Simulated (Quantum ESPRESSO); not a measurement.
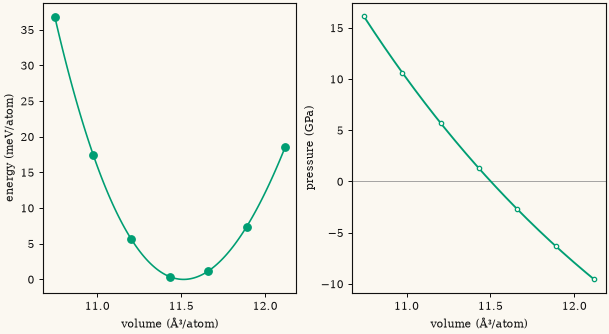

The plot gives the computed energy and pressure against volume for TiO₂, space group Pnma (No. 62).

Structure:
```yaml
crystal:
  lattice:
    - [9.45900, 0.00000, 0.00000]
    - [0.00000, 2.95850, 0.00000]
    - [0.00000, 0.00000, 4.90220]
  atoms:
    - { symbol: Ti, position: [0.63690, 0.25000, 0.56463] }
    - { symbol: Ti, position: [0.36310, 0.75000, 0.43537] }
    - { symbol: Ti, position: [0.86310, 0.75000, 0.06463] }
    - { symbol: Ti, position: [0.13690, 0.25000, 0.93537] }
    - { symbol: O, position: [0.47240, 0.25000, 0.29160] }
    - { symbol: O, position: [0.52760, 0.75000, 0.70840] }
    - { symbol: O, position: [0.02760, 0.75000, 0.79160] }
    - { symbol: O, position: [0.97240, 0.25000, 0.20840] }
    - { symbol: O, position: [0.76630, 0.25000, 0.86350] }
    - { symbol: O, position: [0.23370, 0.75000, 0.13650] }
    - { symbol: O, position: [0.73370, 0.75000, 0.36350] }
    - { symbol: O, position: [0.26630, 0.25000, 0.63650] }
```

How it was computed, with Quantum ESPRESSO 7.5: plane-wave DFT, no spin polarisation; energies at scaled volumes of the given cell, shape and fractions fixed, counted from the fit's minimum, third-order Birch-Murnaghan fit. Level: PBE.

- k mesh: 3×9×6
- occupations: Fermi–Dirac
- smearing width: 0.05 eV
- potentials: SSSP 1.3 efficiency PBE
- wave cutoff: 748.3 eV
- density cutoff: 5987 eV

Q: How stiff is the solid, and where is its volume at rest?

A: A third-order Birch–Murnaghan fit gives V0 = 11.51 Å³/atom, B0 = 204 GPa and B′ = 4.3.

Q: How does the pressure vary with volume?

A: It falls from 16.11 GPa at volume 10.75 Å³/atom to −9.56 GPa at 12.12 Å³/atom, and changes sign near 11.50 Å³/atom.

Keep in mind: the atomic fractions, and in a volume scan the shape, are frozen while scaling, which makes layered, chain and framework solids too stiff.

The computed values:

```tsv
volume (Å³/atom)	energy (meV/atom)	pressure (GPa)
10.75	36.83	16.11
10.97	17.49	10.63
11.20	5.59	5.70
11.43	0.37	1.27
11.66	1.17	-2.72
11.89	7.39	-6.32
12.12	18.49	-9.56
```

Cost: the PBE equation of state behind this (12 atoms in its input) took 14 min (wall time) on 2 MPI ranks of Intel Xeon 6975P-C (Granite Rapids). The command was `OMP_NUM_THREADS=1 mpirun -n 2 pw.x -nk 2 -in pw.in > pw.out`. The host was shared with other jobs, which can slow a run.
